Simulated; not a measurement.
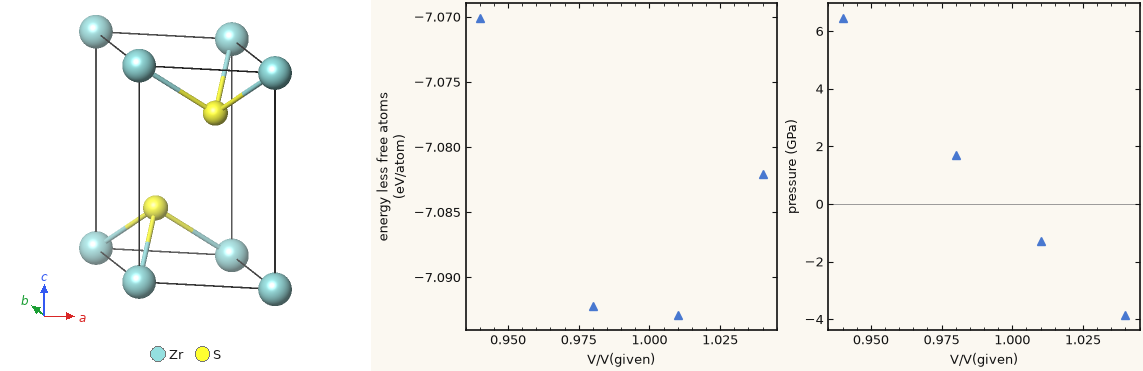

The figure shows the energy less free atoms and pressure against V/V(given) for ZrS₂, space group P-3m1 (No. 164). The conventional cell is drawn beside the plot.

The given structure:
```
CELL_PARAMETERS angstrom
3.63000 0.00000 0.00000
-1.81500 3.14367 0.00000
0.00000 0.00000 5.85000
ATOMIC_POSITIONS crystal
Zr 0.00000 0.00000 0.00000
S 0.33333 0.66667 0.24920
S 0.66667 0.33333 0.75080
```

How it was computed, with an electronic-structure code: periodic Kohn-Sham DFT of a crystal at fixed atoms, scaled to the stated factor times the given cell; pressure positive in compression, energy less spherical unpolarised free atoms. Level: PBEsol.

| setting | value |
| --- | --- |
| method | all-electron LAPW |
| relativity | scalar |
| k mesh | 8×8×4 |
| occupations | Fermi–Dirac |
| smearing width | 0.02 eV |
| basis error target | 1 (meV/atom) |
| nucleus | Gaussian |

V(given) is 22.25 Å³/atom.

The point at V/V(given) 1.00 is left out of the plot. What does the calculation give there?

```tsv
V/V(given)	energy less free atoms (eV/atom)	pressure (GPa)
1.00	-7.0941	-0.3
```

Keep in mind: the atomic fractions, and in a volume scan the shape, are frozen while scaling, which makes layered, chain and framework solids too stiff.

Cost: 5 timed runs behind this (inputs of 3 atoms) took 17 to 25 s of wall time each (median 17 s), on one thread of Arm Neoverse V2. Launch command: `dft run input.yaml --threads 1 --pin off --max-ram 4096MiB --backend cpu --events-out ev --progress --plain --runs-dir out`. The hosts were shared, so the times are rough. The program was a development build.
